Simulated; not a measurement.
ScCu: several calculations on one system

**1. Relaxation**

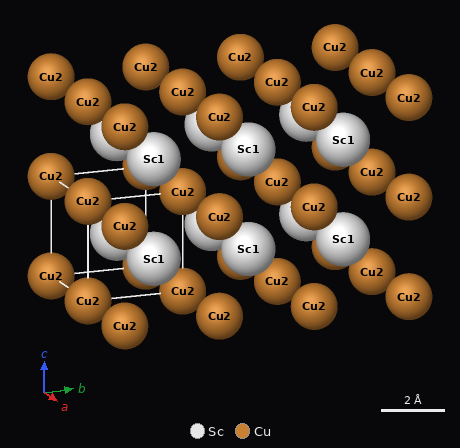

This is the input geometry for a relaxation of solid ScCu (set up in P4/mmm). The picture is a spheres-only view of the cell of the calculation, repeated 2 × 3 × 2 with one cell outlined, seen slightly off an axis.

Case: biaxial strain in the a-b plane of -1.0 %; c and atoms relaxed.

Level of theory: DFT PBE, scalar-relativistic, plane waves, PAW.

The input:
```yaml
crystal:
  lattice:
    - [3.2260889943, 0.0, 0.0]
    - [0.0, 3.2260889943, 0.0]
    - [0.0, 0.0, 3.2782278064]
  atoms:
    - { symbol: Sc, position: [0.5, 0.5, 0.5] }
    - { symbol: Cu, position: [0.0, 0.0, 0.0] }
basis:
  ecutwfc: 420
kpoints:
  mp_grid: { grid: [14, 14, 14] }
hamiltonian:
  xc: pbe
scf:
  occupations: { method: gaussian, width: 0.1 }
output:
  forces: true
  stress: true
  eigenvalues: true
relax:
  adjacent_minimum: "off"
  f_tol: 0.008
  max_steps: 40
  cell: { stress_tol: 0.05, fix: [a, b, gamma] }
```

Q: What does the optimiser find from here?

A: After 2 accepted moves (3 points after the start) the energy has fallen by 0.3 meV per cell of the calculation. All forces vanish by symmetry, so only the cell relaxes. Pressure: 1.29 GPa at the start and 0.83 GPa at the end. At 1 point the geometry stayed and the basis and grid were re-selected for the new cell (energy shift of less than 0.05 meV per cell of the calculation at most each time). No atom moves by more than 0.005 Å relative to the cell. Cell: a = b unchanged at 3.226 Å, c 3.278 → 3.294 Å (+0.5 %). Volume +0.5 %. Some distances before and after: Sc1–Sc1 3.278 → 3.294 Å, Sc1–Cu2 2.809 → 2.814 Å. The space group stays P4/mmm (No. 123). The run took about 40 core-seconds on a shared host.

**2. Relaxation**

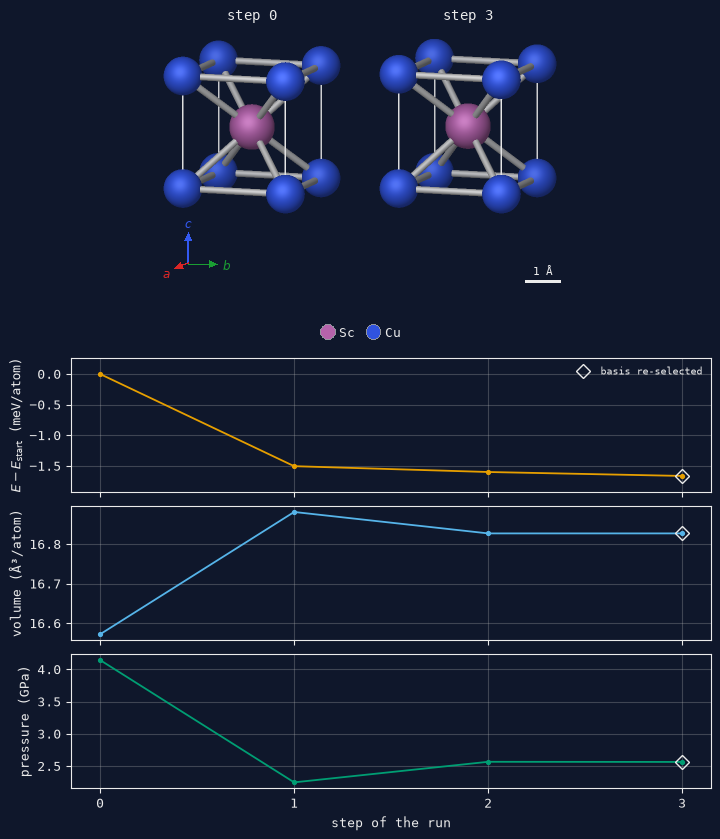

First and last geometry of a relaxation of solid ScCu (set up in P4/mmm), with the history of the run. Style: ball-and-stick. Shown: the cell of the calculation, from a free direction.

Case: biaxial strain in the a-b plane of -3.0 %; c and atoms relaxed.

Computed with an electronic-structure code, DFT PBE, scalar-relativistic, plane waves, PAW. (plane-wave cutoff 420 eV; k-point mesh 14 × 14 × 14; occupations gaussian; smearing width 0.1 eV; no spin polarisation; cell relaxed at fixed a, b, gamma; force threshold 0.008 eV/Å; at most 40 steps)

Did the run converge, and what did it change?

Answer. It converged. The atoms keep their places relative to the cell (all moves are under 0.005 Å). Cell: a = b unchanged at 3.161 Å, c 3.317 → 3.368 Å (+1.5 %). Volume +1.5 %. Among the contacts that change: Sc–Sc 3.317 → 3.368 Å, Cu–Sc 2.783 → 2.799 Å. The space group stays P4/mmm (No. 123). The energy falls by 1.7 meV per atom in 2 accepted moves (3 points after the start). All forces vanish by symmetry, so only the cell relaxes. Pressure: 4.14 GPa at the start and 2.57 GPa at the end. The SCF was repeated once at an unchanged geometry on a basis and grid sized afresh for the cell, which shifted the energy by 0.1 meV per atom at most.

**3. A change**

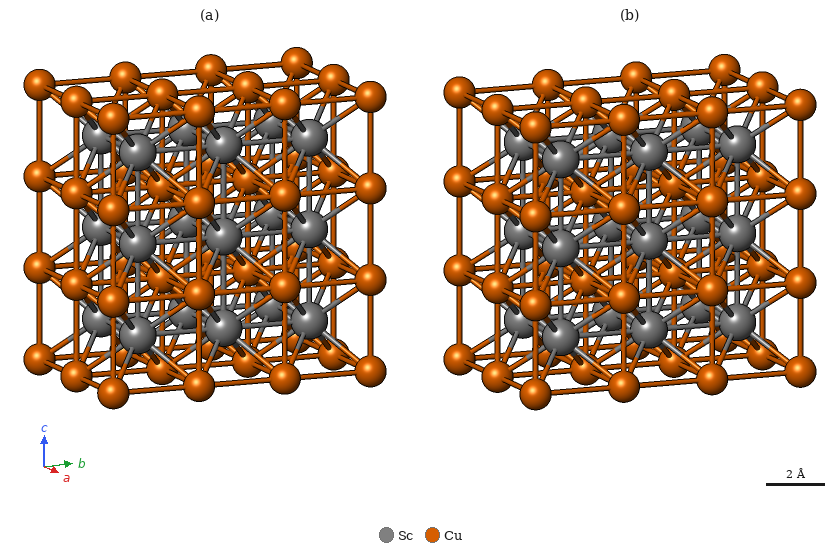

Left: a crystal of ScCu (set up in Pm-3m). Right: the same structure after one change, at the same scale. Style: ball-and-stick. Shown: the cell of the calculation, repeated 2 × 3 × 3 with one cell outlined, slightly off an axis.

Computed with DFT PBE, scalar-relativistic, plane waves, PAW. Settings: plane-wave cutoff 420 eV; k-point mesh 14 × 14 × 14; occupations gaussian; smearing width 0.1 eV; no spin polarisation.

Which change leads from the left to the right?

Biaxial strain in the a–b plane, +3.0 %, is applied. The c axis and the atoms are relaxed.

What does the change do?

The energy rises by 12.1 meV per atom. Pressure: 0.0 GPa before, −2.6 GPa after. The principal stresses (compression positive) are 0.0 GPa along c and −3.8 GPa across it. The drawn cell changes as follows: a = b 3.259 → 3.356 Å (+3.0 %), c 3.259 → 3.168 Å (−2.8 %); the volume changes by +3.2 %. The atoms keep their places relative to the cell (all moves are under 0.005 Å). Near-neighbour distances before and after: Sc–Sc 3.259 → 3.168 to 3.356 Å, Cu–Cu 3.259 → 3.168 to 3.356 Å, Cu–Sc 2.822 → 2.854 Å. The space group (tolerance 0.01 Å) goes from Pm-3m (No. 221) to P4/mmm (No. 123).
